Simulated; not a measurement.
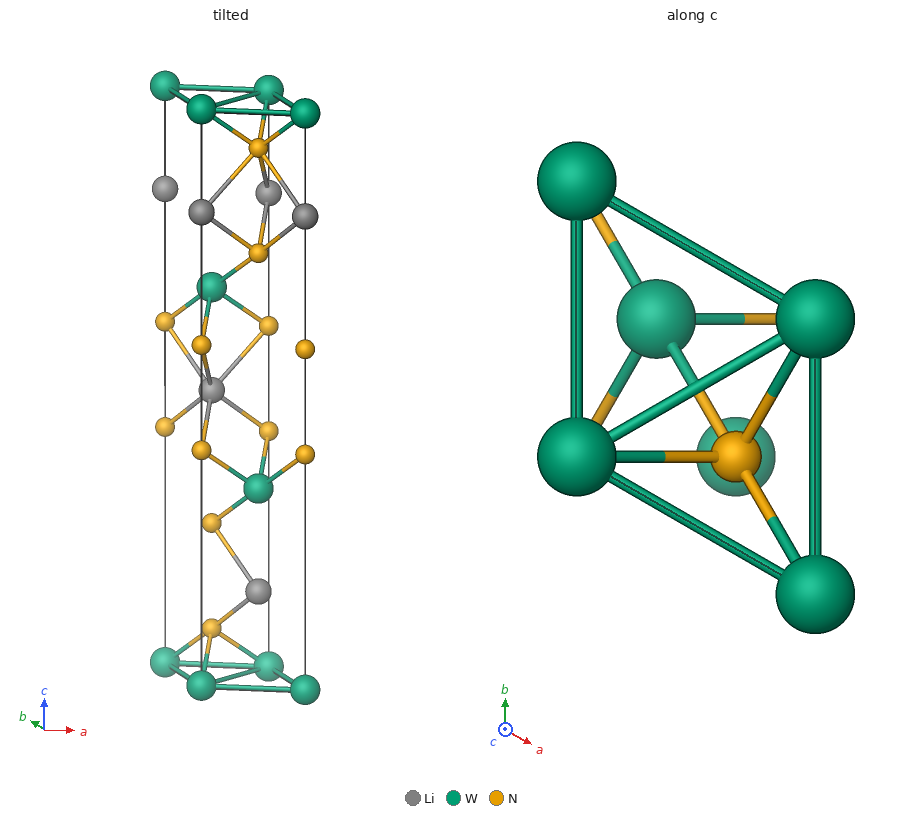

We look at a ball-and-stick model of the crystal slightly off an axis and along the c axis. The lines enclose the conventional unit cell; boundary atoms appear with their images.

**Read off the composition.**

LiWN$_{2}$. The cell holds 3 Li, 3 W, 6 N, counting shared atoms by their share.

**Give the space group.**

R3m (No. 160), with Li on 3a, W on 3a, N on 3a and N on 3a.

**What are the neighbours of Li?**

Six N in a distorted trigonal prismatic arrangement.

Origin of the cell: a structure listed in the Materials Project. The cell was then strained or its atoms displaced on purpose. The program was used for an electronic-structure calculation on it.

At this level of theory the cell isn't at rest (compressed, at 6 GPa and force components up to 0.9 eV/Å), so its distances can differ from those at equilibrium, the more so the softer the solid.

The PBE single point behind this (4 atoms in its input) took 48 s of wall time on one thread (processor not recorded). Command: `dft run input.yaml --threads 1 --pin off --max-ram 1331MiB --backend cpu --events-out ev --progress --plain --runs-dir out`. The program was a development build.
